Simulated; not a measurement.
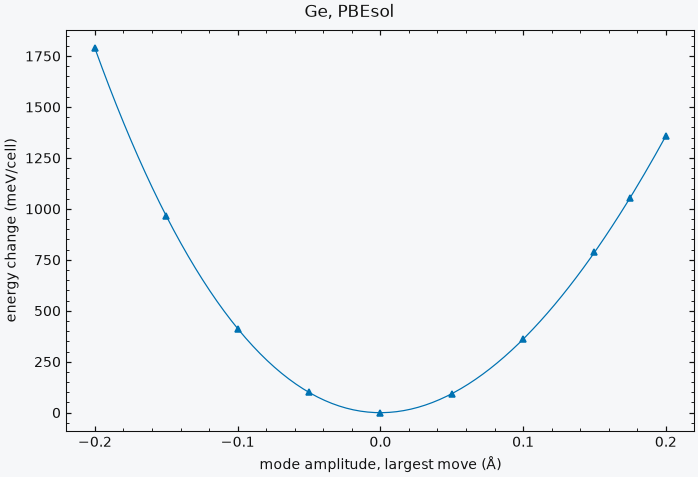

The figure shows the energy change against mode amplitude for Ge, space group Ia-3 (No. 206).

Structure:
```xyz
8
Lattice="-3.4697 3.4697 3.4697 3.4697 -3.4697 3.4697 3.4697 3.4697 -3.4697" Properties=species:S:1:pos:R:3 pbc="T T T"
Ge    1.0265    4.4961   -1.0265
Ge   -1.0265    1.0265    4.4961
Ge    4.4961   -1.0265    1.0265
Ge    2.4432    2.4432    2.4432
Ge   -1.0265    2.4432    1.0265
Ge    1.0265   -1.0265    2.4432
Ge    2.4432    1.0265   -1.0265
Ge    1.0265    1.0265    1.0265
```

Displacement pattern for amplitude 1 (x, y, z for each atom, in the order of the cell):
```csv
atom,x,y,z
Ge1,0.93,0.00,0.00
Ge2,-0.60,0.64,-0.32
Ge3,-0.71,0.11,0.54
Ge4,0.82,0.53,0.22
Ge5,-0.93,0.00,0.00
Ge6,0.60,-0.64,0.32
Ge7,0.71,-0.11,-0.54
Ge8,-0.82,-0.53,-0.22
```

Computed with an electronic-structure code: a normal mode of the cell frozen into a crystal at growing amplitude, by plane-wave density functional theory with PAW datasets, free energies less that of the undisturbed cell, pressure positive in compression; scalar-relativistic. Level: PBEsol, no spin polarisation.

- wave cutoff: 420 eV
- k mesh: 8×8×8
- occupations: Gaussian
- smearing width: 0.15 eV
- k shift: (0, 0, 0) (mesh steps)
- start: relaxed

From this curve and the settings, what does the calculation give for the force along the mode and pressure at the same points?

The force along the mode falls from 19.4 eV/Å at mode amplitude −0.200 Å to −12.8 eV/Å at 0.200 Å, and changes sign near 0.000 Å. The pressure goes from 3.827 GPa at mode amplitude −0.200 Å to 2.971 GPa at 0.200 Å, not monotonically, with a low of −0.021 GPa at 0.000 Å.

| mode amplitude, largest move (Å) | force along the mode (eV/Å) | pressure (GPa) |
| --- | --- | --- |
| −0.200 | 19.4 | 3.827 |
| −0.150 | 13.6 | 2.071 |
| −0.100 | 8.6 | 0.875 |
| −0.050 | 4.1 | 0.193 |
| 0.000 | 0.0 | −0.021 |
| 0.050 | −3.7 | 0.180 |
| 0.100 | −7.0 | 0.769 |
| 0.150 | −10.0 | 1.711 |
| 0.175 | −11.4 | 2.303 |
| 0.200 | −12.8 | 2.971 |

Run times: 10 of the runs behind this (PBEsol single point; inputs of 8 atoms) needed 11 to 32 s of wall time each (median 23 s), on 2 threads of AMD EPYC 9R45 (Zen 5) or Arm Neoverse V2. Launch command: `dft run input.yaml --threads 2 --pin off --max-ram 5120MiB --backend cpu --events-out ev --progress --plain --runs-dir out`. The hosts were shared with other jobs. The program was a development build.
